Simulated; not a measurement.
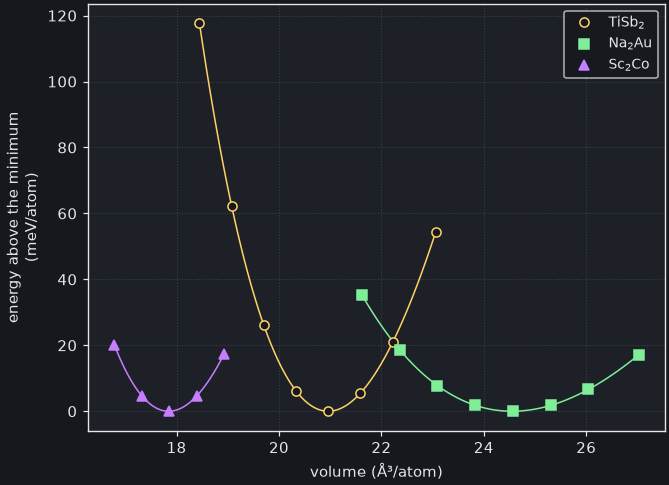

The plot gives the computed energy above the minimum against volume, with one curve for each compound, for Na₂Au, Sc₂Co and TiSb₂ (all in space group I4/mcm (No. 140)).

How it was computed, with an electronic-structure code: third-order Birch-Murnaghan fit to density functional energies at scaled volumes of the given relaxed cell, shape and atoms relaxed at each volume (as far as symmetry leaves them free); energies count from the fitted minimum; plane waves with PAW datasets, Γ-centred k mesh. Level: PBEsol, no spin polarisation.

- wave cutoff: 420 eV
- k mesh: 8×8×8
- occupations: Gaussian
- smearing width: 0.1 eV

> Order the curves by fitted equilibrium volume, smallest first.

Sc₂Co 17.85, TiSb₂ 20.96, Na₂Au 24.55 Å³/atom.

> Order the curves by fitted bulk modulus, smallest first.

Na₂Au 26.0, Sc₂Co 92.9, TiSb₂ 98.8 GPa.

Limits of the calculation: no spin polarisation, a magnetic state may lie lower (Sc2Co).

Timing: 21 of the runs behind this (inputs of 6 atoms) took 50 s to 2.1 min of wall time each (median 69 s), on 1 to 2 threads of Arm Neoverse V1. The hosts were shared with other jobs. The program was a development build.
